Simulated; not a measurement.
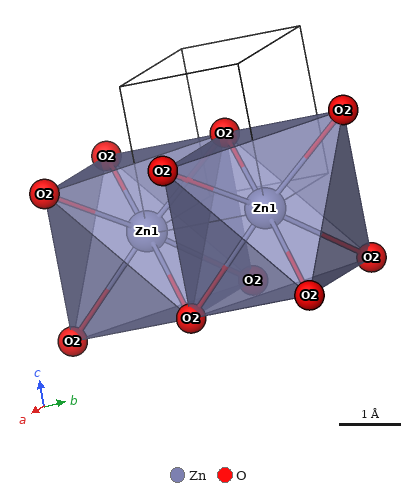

**Figure 1.** The input geometry of the first run (polyhedral view of the reduced cell, seen slightly off an axis; polyhedra are completed across the faces of the cell; atoms are numbered from 1 in the order of the input). An atom can appear more than once, as a periodic image.

**Two runs on ZnO**

System: ZnO (P1, 2 atoms in the cell).
Method of the first run: Kohn-Sham DFT of a periodic cell, HSE06 form with a typed share of exact exchange, built-in PAW, no spin polarisation.

The structure derives from a Materials Project entry. Text and figures count atoms from 1; the logs count them from 0 in places.

## The input, the first run
```yaml
crystal:
  lattice:
    - [-0.07795548, 2.16005765, 2.18026401]
    - [2.15977579, -0.11036169, 2.21267022]
    - [2.12370867, 2.15639673, -0.07429456]
  atoms:
    - { symbol: Zn, position: [0.98458774, 0.01685894, 0.9781076] }
    - { symbol: O, position: [0.51541226, 0.48314106, 0.5218924] }
hamiltonian:
  xc: { exchange: pbe, correlation: pbe, exx: { coeff: 0.25, omega: 0.1 } }
  pseudopotentials: { kind: paw }
kpoints:
  mp_grid: { grid: [5, 5, 5] }
scf:
  occupations: { method: fermi_dirac, width: 0.05 }
output:
  forces: true
  stress: true
  eigenvalues: true
```

Hardware: 1 × NVIDIA H100 80GB HBM3, 2 threads of AMD EPYC (Zen 3), 144 GiB of memory available, shared host.

## Output, shortened to warnings, some set-up lines, iterations and results (the first run)
```
Warning: output.stress: scf.convergence.dr2_threshold = 1e-7 eV (the SCF's general default) is looser than the 2e-10 eV advised for a printed stress (1e-10 eV for each atom of the cell: 2). What an SCF threshold leaves in a stress goes as its square root, and in the free energy as the threshold itself, and one threshold admits the most on a small cell: of the crystals measured, under no hybrid …
Warning: output.stress: scf.exx.energy_threshold = 1e-6 eV is looser than the 2e-8 eV advised for a stress under a hybrid functional (1e-8 eV for each atom of the cell: 2). Every SCF of the exchange loop can meet its threshold on dr2 while the loop round them stops early: no threshold on dr2 bounds what that leaves in the stress. Set scf.exx.energy_threshold to 2e-8 eV or tighter. The threshold …
Basis set: ecut = 420 eV, 419 PW (Γ), exchange–correlation on 48×48×48 points (8 copies of the dense FFT grid, shifted against one another)
Symmetry: 1 space group operations
k-points: 63 of 125 (time reversal used)
Initial density: superposition of atomic densities (neutral atoms: chi_scale 0, normalization atom), corrected by the library's trained network
[...]
SCF iter   1: F=—  HF=-3886.459687 eV  |F-HF|=—  |Δ(HF+E_count)|=         —  Δρ=3.27e-3  dr2=1.08e-3  ethr=1.77e-3  ⟨swp⟩=7.7  Hψ=3861  notcnv=0
SCF iter   2: F=—  HF=-3886.459403 eV  |F-HF|=—  |Δ(HF+E_count)|=   2.84e-4  Δρ=1.21e-3  dr2=2.09e-4  ethr=5.99e-6  ⟨swp⟩=4.3  Hψ=2731  notcnv=0
SCF iter   3: F=-3886.459298 eV  HF=-3886.459282 eV  |F-HF|=1.57e-5  |Δ(HF+E_count)|=   1.21e-4  Δρ=3.93e-4  dr2=1.75e-5  ethr=9.77e-8  ⟨swp⟩=2.0  Hψ=3453  notcnv=0
SCF 1 stopped early in 3 iterations: F = -3886.459298 eV  dr2 = 1.75e-5
SCF iter   1: F=—  HF=-3886.336368 eV  |F-HF|=—  |Δ(HF+E_count)|=         —  Δρ=2.68e-2  dr2=7.77e-2  ethr=9.71e-7  ⟨swp⟩=5.4  Hψ=4066  notcnv=0
[... 8 lines ...]
SCF iter   2: F=—  HF=-3886.323443 eV  |F-HF|=—  |Δ(HF+E_count)|=   4.53e-7  Δρ=1.86e-5  dr2=2.19e-7  ethr=9.73e-9  ⟨swp⟩=4.0  Hψ=2215  notcnv=0
SCF iter   3: F=—  HF=-3886.323443 eV  |F-HF|=—  |Δ(HF+E_count)|=   8.03e-7  Δρ=1.81e-5  dr2=5.03e-8  ethr=1.97e-10  ⟨swp⟩=4.2  Hψ=2927  notcnv=0
SCF iter   4: F=—  HF=-3886.323443 eV  |F-HF|=—  |Δ(HF+E_count)|=   1.15e-8  Δρ=2.09e-6  dr2=2.27e-9  ethr=1.97e-10  ⟨swp⟩=3.0  Hψ=1723  notcnv=0
SCF iter   5: F=-3886.323443 eV  HF=-3886.323443 eV  |F-HF|=1.02e-9  |Δ(HF+E_count)|=   1.06e-8  Δρ=2.70e-6  dr2=1.20e-9  ethr=3.10e-12  ⟨swp⟩=4.2  Hψ=2390  notcnv=0
SCF 3 converged in 5 iterations: F = -3886.323443 eV  dr2 = 1.20e-9
  Residual-converged pass: ⟨swp⟩=3.0  Hψ=1617  notcnv=0  max |occ|·‖R‖ = 2.9e-7 eV (tolerance 2.9e-7 eV)  dr2=1.20e-9  dr2_onsite=1.90e-10  max |Δocc| = 1.5e-20
hybrid outer 2: dexx = +7.978e-7 eV, tail = 2.16e-8 eV, Δε = 5.62e-3 eV (about 1.41e-4 eV left of the loop's levels), ΔF = 4.03e-3 eV/Å (tail 7.96e-4)
hybrid SCF converged: 2 outer / 12 inner (+3 warm-up), last move |dexx| = 7.98e-7 eV, tail = 2.16e-8 eV
Stability not checked: this state was not tested for a lower state beside it, because the functional holds exact exchange (a hybrid, or Hartree-Fock), whose exchange loop this test does not read (fock_operator; see scf.lower_state_search)
Free energy (F): -3886.323443 eV
Frozen-core exchange: fock
Harris-Foulkes:  -3886.323443 eV  (|F-HF|=1.02e-9)
Internal energy: -3886.323443 eV  (E = F + TS)
E sigma→0 (E₀):  -3886.323443 eV
Fermi energy:    8.322325 eV
--- Per-component energies (eV) ---
  E_band       = 15.300671
  E_kinetic    = 304.483180
  E_local      = -1799.699098  (includes V_loc(G=0)·N_el)
  E_nonlocal   = 672.103586
  E_hartree    = 739.358519
  E_xc         = -163.310675
  E_vxc        = -112.522319  (∫ρ·V_xc dr)
  E_exx        = -64.977697  (= α·E_x^exact, valence–valence)
  E_paw        = -1976.316969  (= ΣΔE_a)
  E_vpaw       = -397.829501  (= ΣTr[D̂ρ^β])
  E_aug_tail   = 0.002014  (compensation charges beyond the density's cutoff)
  E_ewald      = -1598.594646
  E_core_change = 0.628343  (= ΣΔE_core)
  E_smearing   = -0.000000  (= −TS)
  E_closure    = 0.000000  (closes the sum)
  Σ components = -3886.323443   (vs F -3886.323443, Δ=0.00e0)
--- Forces (eV/Å), atoms counted from 1 ---
  atom   1  Zn     0.01728876     0.19607885     0.00851436
  atom   2  O     -0.01727724    -0.19595474    -0.00851704
  max |Σ_I F_I| component: 1.24e-4 eV/Å
--- Stress (GPa, compression-positive) ---
      -14.954217       4.811769       1.437183
        4.811769      -9.791388       4.115650
        1.437183       4.115650     -15.288529
  P = ⅓ Tr σ = -13.3447 GPa (-133.447 kbar)
```

The input of the second run differs as follows (lines with − go, lines with + come):
```diff
-  xc: { exchange: pbe, correlation: pbe, exx: { coeff: 0.25, omega: 0.1 } }
+  xc: { exchange: pbe, correlation: pbe, exx: { coeff: 0.25, omega: 0.3 } }
```

How does the second run compare with the first run?

The total energies belong to different methods, so their difference says nothing on which is more stable or more accurate. The gap on the mesh goes from 2.44 to 1.89 eV. The pressure goes from −13.34 to −12.81 GPa. The SCF takes 17 iterations against 15.

## Output, shortened to warnings, some set-up lines, iterations and results (the second run)
```
Warning: output.stress: scf.convergence.dr2_threshold = 1e-7 eV (the SCF's general default) is looser than the 2e-10 eV advised for a printed stress (1e-10 eV for each atom of the cell: 2). What an SCF threshold leaves in a stress goes as its square root, and in the free energy as the threshold itself, and one threshold admits the most on a small cell: of the crystals measured, under no hybrid …
Warning: output.stress: scf.exx.energy_threshold = 1e-6 eV is looser than the 2e-8 eV advised for a stress under a hybrid functional (1e-8 eV for each atom of the cell: 2). Every SCF of the exchange loop can meet its threshold on dr2 while the loop round them stops early: no threshold on dr2 bounds what that leaves in the stress. Set scf.exx.energy_threshold to 2e-8 eV or tighter. The threshold …
Basis set: ecut = 420 eV, 419 PW (Γ), exchange–correlation on 48×48×48 points (8 copies of the dense FFT grid, shifted against one another)
Symmetry: 1 space group operations
k-points: 63 of 125 (time reversal used)
Initial density: superposition of atomic densities (neutral atoms: chi_scale 0, normalization atom), corrected by the library's trained network
[...]
SCF iter   1: F=—  HF=-3886.459535 eV  |F-HF|=—  |Δ(HF+E_count)|=         —  Δρ=3.16e-3  dr2=1.01e-3  ethr=1.77e-3  ⟨swp⟩=7.6  Hψ=3860  notcnv=0
SCF iter   2: F=—  HF=-3886.459290 eV  |F-HF|=—  |Δ(HF+E_count)|=   2.44e-4  Δρ=1.16e-3  dr2=1.94e-4  ethr=5.60e-6  ⟨swp⟩=4.3  Hψ=2726  notcnv=0
SCF iter   3: F=-3886.459196 eV  HF=-3886.459180 eV  |F-HF|=1.55e-5  |Δ(HF+E_count)|=   1.10e-4  Δρ=3.93e-4  dr2=1.75e-5  ethr=9.80e-8  ⟨swp⟩=2.0  Hψ=3451  notcnv=0
SCF 1 stopped early in 3 iterations: F = -3886.459196 eV  dr2 = 1.75e-5
SCF iter   1: F=—  HF=-3886.262566 eV  |F-HF|=—  |Δ(HF+E_count)|=         —  Δρ=2.72e-2  dr2=8.15e-2  ethr=9.74e-7  ⟨swp⟩=5.3  Hψ=4031  notcnv=0
[... 11 lines ...]
SCF iter   5: F=-3886.243901 eV  HF=-3886.243901 eV  |F-HF|=8.99e-10  |Δ(HF+E_count)|=   9.81e-9  Δρ=2.45e-6  dr2=1.03e-9  ethr=2.96e-12  ⟨swp⟩=4.2  Hψ=2334  notcnv=0
SCF 3 converged in 5 iterations: F = -3886.243901 eV  dr2 = 1.03e-9
SCF iter   1: F=—  HF=-3886.243901 eV  |F-HF|=—  |Δ(HF+E_count)|=         —  Δρ=3.01e-6  dr2=1.56e-9  ethr=4.14e-10  ⟨swp⟩=3.7  Hψ=1813  notcnv=0
SCF iter   2: F=-3886.243901 eV  HF=-3886.243901 eV  |F-HF|=1.09e-11  |Δ(HF+E_count)|=  2.66e-10  Δρ=7.68e-7  dr2=1.13e-10  ethr=7.14e-12  ⟨swp⟩=3.8  Hψ=2039  notcnv=0
SCF 4 converged in 2 iterations: F = -3886.243901 eV  dr2 = 1.13e-10
  Residual-converged pass: ⟨swp⟩=3.0  Hψ=1651  notcnv=0  max |occ|·‖R‖ = 3.5e-7 eV (tolerance 3.7e-7 eV)  dr2=1.11e-10  dr2_onsite=5.54e-11  max |Δocc| = 8.1e-19
hybrid outer 3: dexx = +2.570e-10 eV, tail = 3.40e-10 eV, Δε = 5.94e-5 eV (about 1.31e-5 eV left of the loop's levels), ΔF = 7.05e-5 eV/Å (tail 5.29e-5)
hybrid SCF converged: 3 outer / 14 inner (+3 warm-up), last move |dexx| = 2.57e-10 eV, tail = 3.40e-10 eV
Stability not checked: this state was not tested for a lower state beside it, because the functional holds exact exchange (a hybrid, or Hartree-Fock), whose exchange loop this test does not read (fock_operator; see scf.lower_state_search)
Free energy (F): -3886.243901 eV
Frozen-core exchange: fock
Harris-Foulkes:  -3886.243901 eV  (|F-HF|=1.09e-11)
Internal energy: -3886.243901 eV  (E = F + TS)
E sigma→0 (E₀):  -3886.243901 eV
Fermi energy:    8.391451 eV
--- Per-component energies (eV) ---
  E_band       = 22.412463
  E_kinetic    = 304.525137
  E_local      = -1799.657951  (includes V_loc(G=0)·N_el)
  E_nonlocal   = 672.060543
  E_hartree    = 739.336301
  E_xc         = -168.725157
  E_vxc        = -115.985549  (∫ρ·V_xc dr)
  E_exx        = -57.922166  (= α·E_x^exact, valence–valence)
  E_paw        = -1977.851840  (= ΣΔE_a)
  E_vpaw       = -401.359736  (= ΣTr[D̂ρ^β])
  E_aug_tail   = 0.002012  (compensation charges beyond the density's cutoff)
  E_ewald      = -1598.594646
  E_core_change = 0.583868  (= ΣΔE_core)
  E_smearing   = -0.000000  (= −TS)
  E_closure    = -0.000000  (closes the sum)
  Σ components = -3886.243901   (vs F -3886.243901, Δ=-4.55e-13)
--- Forces (eV/Å), atoms counted from 1 ---
  atom   1  Zn     0.01739214     0.19794485     0.00831265
  atom   2  O     -0.01739185    -0.19793944    -0.00831356
  max |Σ_I F_I| component: 5.41e-6 eV/Å
--- Stress (GPa, compression-positive) ---
      -14.405807       4.792335       1.433426
        4.792335      -9.257804       4.100524
        1.433426       4.100524     -14.755239
  P = ⅓ Tr σ = -12.8063 GPa (-128.063 kbar)
```

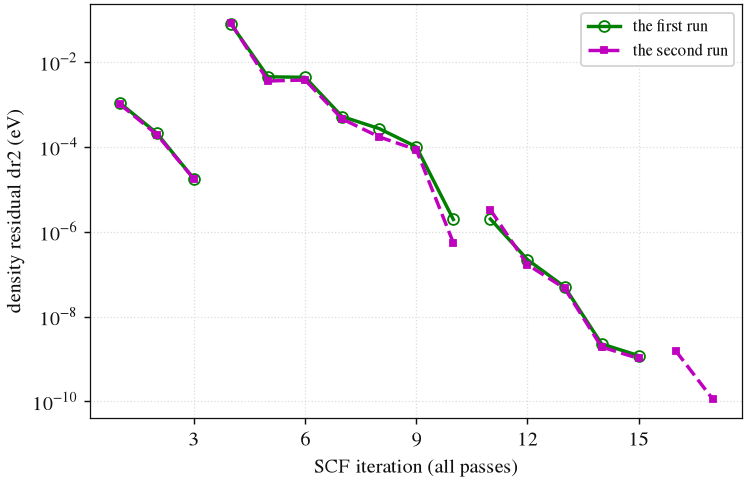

**Figure 2.** Convergence of the two runs: density residual dr2 against the SCF iteration. A break in a curve parts two SCF passes. The first run takes 15 iterations in all, and the second run takes 17.

## The two runs side by side

```tsv
quantity	the first run	the second run
outcome	converged	converged
free energy per atom (eV)	−1943.1617	−1943.1220
gap on the mesh (eV)	2.44	1.89
pressure (GPa)	−13.34	−12.81
largest force (eV/Å)	0.197	0.199
SCF iterations	15	17
irreducible k-points	63	63
plane waves at Γ	419	419
wall time (shared host)	77 s	62 s
```

For both runs: Warnings: the exchange loop's threshold is looser than advised for the stress; the SCF threshold is looser than advised for the printed stress. For the first run: The cell is under a tension of 13.3 GPa at this level, so it is not at its equilibrium volume. For the second run: The cell is under a tension of 12.8 GPa at this level, so it is not at its equilibrium volume.
